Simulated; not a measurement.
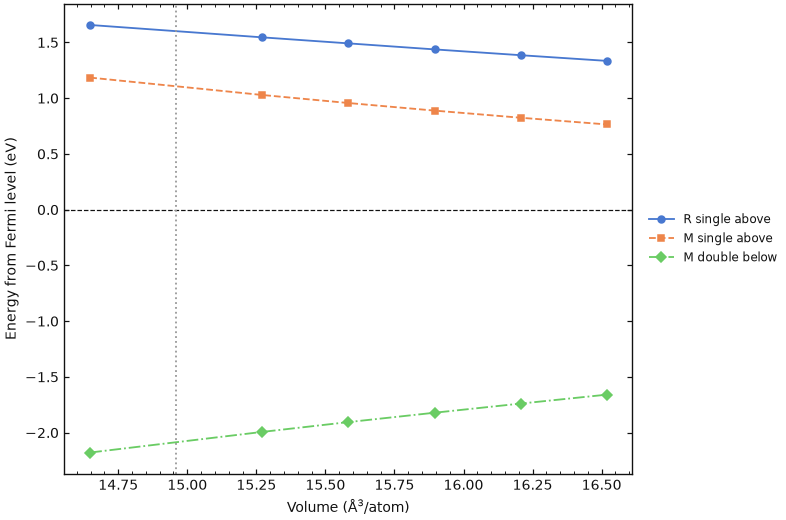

Levels at named k points against volume, from the Fermi level of each run. Each is named by its point, its degeneracy (spin aside) and its side of the Fermi level at the middle volume, where it is the nearest level on that side. One run is left out (dotted line).

System: CsCl-type AuZn, space group Pm-3m, 2 atoms in the cell. The cell is scaled at fixed shape and fractional positions; at the middle volume, cubic a = 3.147 Å. Level of theory: PBEsol, built-in PAW, no spin polarisation, no spin-orbit coupling, 8×8×8 k mesh, 420 eV cutoff, Fermi-Dirac smearing of 0.05 eV.

| volume | R single above (eV) | M single above (eV) | M double below (eV) |
| --- | --- | --- | --- |
| 14.65 Å³/atom | 1.66 | 1.19 | −2.18 |
| 15.27 Å³/atom | 1.55 | 1.03 | −1.99 |
| 15.58 Å³/atom | 1.49 | 0.96 | −1.91 |
| 15.89 Å³/atom | 1.44 | 0.89 | −1.82 |
| 16.21 Å³/atom | 1.39 | 0.82 | −1.74 |
| 16.52 Å³/atom | 1.33 | 0.77 | −1.66 |

Estimate the levels at 14.96 Å³/atom.

Answer. Fits against the logarithm of the volume give +1.60 eV for R single above, +1.11 eV for M single above and −2.08 eV for M double below. The run gives +1.60, +1.10 and −2.08 eV; the largest miss is under 0.01 eV.

Does any of these levels cross the Fermi level?

Answer. No: each stays on its side over the whole range; the nearest approach is 0.77 eV.

Spin-orbit coupling is left out, which matters for Au. The PAW data sets were made with another functional. The Fermi level is that of this mesh and smearing. The pressure runs from 7 to −9 GPa along the series.

Wall-clock times with 2 atoms in the input: PBEsol single point (6 runs), 1.1 to 1.5 s each on 2 threads of Intel Xeon Platinum 8259CL (Skylake/Cascade Lake); PBEsol band structure, 8.8 s on 2 threads of Intel Xeon at 2.5 GHz (Skylake/Cascade Lake). Launch command: `dft run input.yaml --threads 2 --pin off --max-ram 5632MiB --backend cpu --events-out ev --progress --plain --runs-dir out`. This isn't a like-for-like benchmark. The hosts were shared, so the times are rough. The program was a development build.
